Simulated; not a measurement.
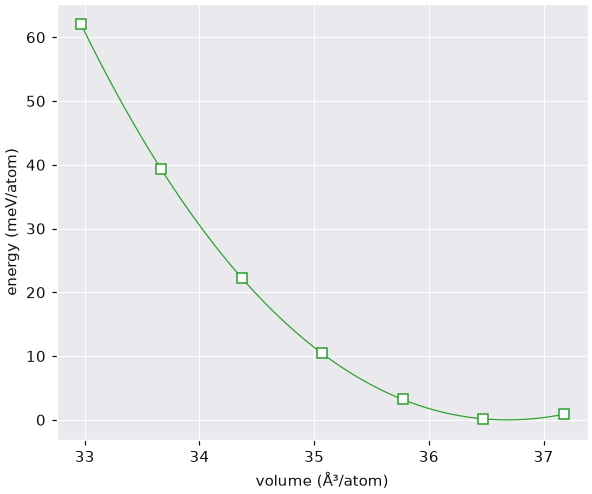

The figure shows the energy against volume for Bi, space group R-3m (No. 166).

Starting cell:
```
Bi
1.0
     2.26750    1.30914    3.93800
    -2.26750    1.30914    3.93800
     0.00000   -2.61828    3.93800
Bi
2
Direct
  0.76600 0.76600 0.76600
  0.23400 0.23400 0.23400
```

Method: plane-wave DFT, no spin polarisation; energies at scaled volumes of the given cell, shape and fractions fixed, counted from the fit's minimum, third-order Birch-Murnaghan fit. Level: PBE.

| setting | value |
| --- | --- |
| k mesh | 7×7×7 |
| occupations | Fermi–Dirac |
| smearing width | 0.05 eV |
| potentials | built-in PAW earlier set |
| wave cutoff | 600 eV |
| density cutoff | 2400 eV |

From this curve and the settings, what does the calculation give for the pressure at the same points?

The pressure falls from 5.92 GPa at volume 32.97 Å³/atom to −0.56 GPa at 37.17 Å³/atom, and changes sign near 36.69 Å³/atom.

| volume (Å³/atom) | pressure (GPa) |
| --- | --- |
| 32.97 | 5.92 |
| 33.67 | 4.53 |
| 34.37 | 3.28 |
| 35.07 | 2.16 |
| 35.77 | 1.15 |
| 36.47 | 0.25 |
| 37.17 | −0.56 |

Note: spin-orbit coupling left out, heavy elements; the atomic fractions, and in a volume scan the shape, are frozen while scaling, which makes layered, chain and framework solids too stiff.

Cost: the PBE equation of state behind this (2 atoms in its input) took 32 s (wall time) on 2 threads of Arm Neoverse V1. The host was shared with other jobs. The program was a development build.
